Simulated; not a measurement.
# Calculations on Ga₂₃P₂₄

**1. Relaxation**

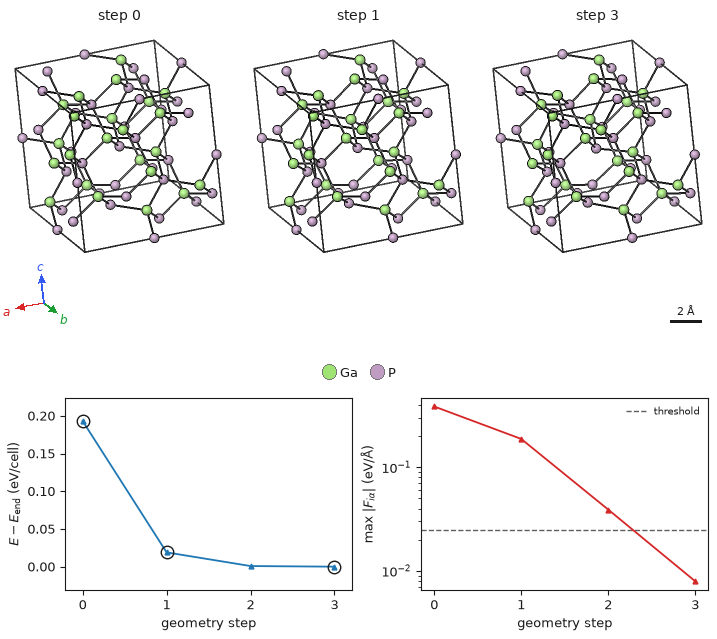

Frames of a relaxation of a defect cell of composition Ga$_{23}$P$_{24}$, marked on the history of the run. A ball-and-stick model of the cell of the calculation (origin shifted), seen from a free direction.

Case: Ga vacancy (site b), charge +0, atoms relaxed at the host's cell.

Computed with an electronic-structure code, DFT PBE, scalar-relativistic, plane waves, PAW. Settings: plane-wave cutoff 420 eV; k-point mesh 2 × 2 × 2; occupations gaussian; smearing width 0.01 eV; mesh shifted by (0.5, 0.5, 0.5); collinear spin; atoms relaxed in a fixed cell; force threshold 0.025 eV/Å; at most 45 steps.

What happens along the run?

The largest moves, 0.17 Å, are those of P atoms. By element the largest moves are P 0.17 Å, Ga 0.08 Å. The cell doesn't change. Among the contacts that change: Ga–P 2.381 → 2.408 Å, Ga–P 2.392 → 2.374 Å, Ga–P 2.381 → 2.387 Å. Bond angles that change, for instance: P–Ga–P 109.8° → 115.1°, P–Ga–P 109.2° → 113.8°, P–Ga–P 109.2° → 113.4°. The energy falls by 0.193 eV per cell of the calculation in 3 geometry steps. The largest force component goes from 0.39 to 0.0079 eV/Å. From step 0 to 1: P atoms move most (0.13 Å), energy −0.174 eV per cell of the calculation. From step 1 to 3: P atoms move most (0.05 Å), energy −19.0 meV per cell of the calculation.

| step | E − E(0), meV/atom | largest force component, eV/Å |
| --- | --- | --- |
| 0 | 0.00 | 0.3874 |
| 1 | -3.70 | 0.1882 |
| 2 | -4.09 | 0.0391 |
| 3 | -4.11 | 0.0079 |

**2. Relaxation**

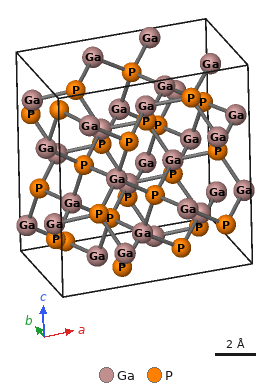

Starting structure of a defect cell of composition Ga23P24 (cell charge −1). The picture is a ball-and-stick view of the cell of the calculation, seen slightly off an axis.

Case: Ga vacancy (site b), charge -1, atoms relaxed at the host's cell, started again with a moment of 0 muB.

Method: DFT PBE, scalar-relativistic, plane waves, PAW.

Set-up: plane-wave cutoff 420 eV; k-point mesh 2 × 2 × 2; occupations gaussian; smearing width 0.01 eV; mesh shifted by (0.5, 0.5, 0.5); no spin polarisation; atoms relaxed in a fixed cell; force threshold 0.025 eV/Å; at most 45 steps.

```
Ga P
1.0
     7.76219    0.00000   -6.39383
    -3.88110   -6.72226   -6.39383
    -3.88110    6.72226   -6.39383
Ga P
23 24
Cartesian
  -1.9972 1.1629 -9.6064
  -1.9308 1.0482 -3.2174
  3.9463 -2.2130 -9.6064
  -0.0674 4.5092 -9.6112
  1.9384 1.1233 -9.5934
  1.9320 1.0500 -3.2126
  -5.7640 1.1649 -9.6112
  -3.8826 -2.2441 -9.5934
  1.9442 -5.6015 -9.5934
  0.0000 -2.2408 -15.9758
  0.0000 -2.2408 -9.5807
  2.0038 5.5579 -12.8049
  -3.8746 2.3175 -6.4111
  3.8856 2.2278 -6.3942
  1.9465 -1.1276 -6.3319
  -2.0102 5.5691 -6.4111
  -0.0078 2.2469 -6.4006
  -3.8825 -4.4913 -6.4006
  0.0092 2.2444 -12.7945
  1.9495 -1.1100 -12.7880
  -3.8904 2.2392 -12.7258
  -1.9540 -1.1178 -12.7880
  -1.9372 -1.1116 -6.3319
  -3.8811 4.4815 -7.3583
  -1.9504 1.1212 -7.1985
  5.8216 1.1021 -7.2041
  3.8868 -2.2326 -7.1985
  -0.0158 4.4907 -7.2041
  1.9377 1.1116 -7.1942
  -1.9363 -5.6109 -7.1985
  1.9564 1.1295 -13.5980
  -3.8721 -2.2388 -7.1942
  -1.9467 1.1272 -13.5881
  0.0000 -2.2408 -13.5814
  0.0000 -2.2408 -7.1984
  -1.8169 -1.1928 -3.9648
  -3.8802 2.3841 -10.3586
  3.8917 2.2353 -10.3946
  1.9524 -1.1238 -10.3953
  1.8160 -1.1913 -3.9648
  -0.0073 2.2446 -10.3947
  0.0003 2.2325 -4.0008
  3.8880 -4.4771 -10.3947
  -5.8222 -1.1085 -10.3946
  -0.0089 -4.4900 -10.3953
  1.9305 5.5955 -10.3946
  -1.9435 -1.1084 -10.3953
```

**Predict the outcome.**

Over 3 geometry steps the energy falls by 26.3 meV per cell of the calculation. The largest force component goes from 0.14 to 0.0051 eV/Å. The largest move is that of P24, 0.059 Å along [1 1 1]. Largest moves by element: P 0.059 Å, Ga 0.043 Å. The lattice vectors keep their values. Among the contacts that change: Ga12–P26 2.402 → 2.413 Å, Ga1–P37 2.367 → 2.376 Å, Ga15–P40 2.372 → 2.363 Å, Ga5–P29 2.399 → 2.391 Å. Bond angles that change, for instance: P24–Ga13–P38 115.6° → 118.8°, Ga12–P24–Ga13 105.0° → 102.5°. Cost: 60 s on 4 threads of Oxide Virtual Turin-like Processor (Zen 5) (shared host), peak memory 2.6 GiB.

The end point in the same view:

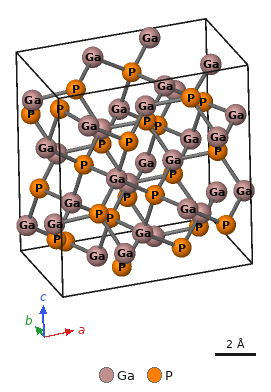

Limits of the set-up: the cell is charged, on a uniform background, and energies carry no finite-size correction.

**3. Defect**

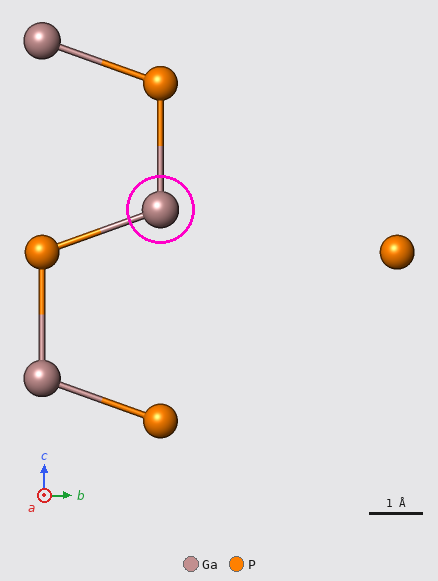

Perfect GaP. A ball-and-stick model of the atoms within 4.6 Å of one point, in a slice 3.4 Å thick across the line of sight, seen along the a axis.

Method: DFT PBE, scalar-relativistic, plane waves, PAW. Set-up: plane-wave cutoff 420 eV; k-point mesh 2 × 2 × 2; occupations gaussian; smearing width 0.01 eV; mesh shifted by (0.5, 0.5, 0.5); collinear spin. The cell is small and the k-mesh coarse, so the numbers are rough. The axes drawn are those of the host's conventional cell.

A gallium atom is taken out (a vacancy) at the ringed place, in charge state 0. The supercell has 48 sites, and the atoms are relaxed at the host's cell.

> How do the neighbours respond?

Around the empty Ga site the host had 4 P at 2.38 to 2.39 Å; after relaxation the nearest atoms are 4 P at 2.21 to 2.24 Å. Of the host's atoms, a phosphorus atom moves furthest from its site, by 0.17 Å. Relaxing the atoms from the host's sites lowers the energy by 0.19 eV. At a tolerance of 0.02 Å the relaxed supercell has space group R3.

The relaxed defect, seen from the same direction:

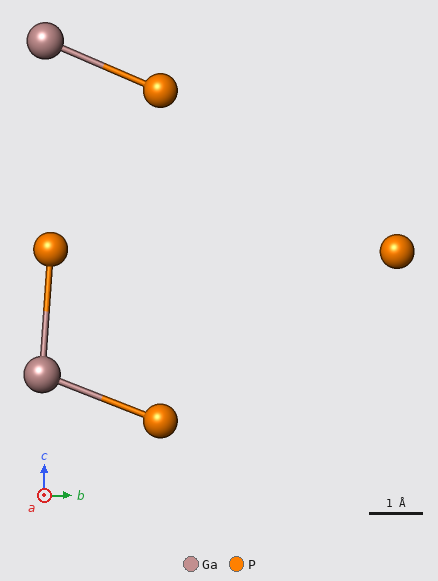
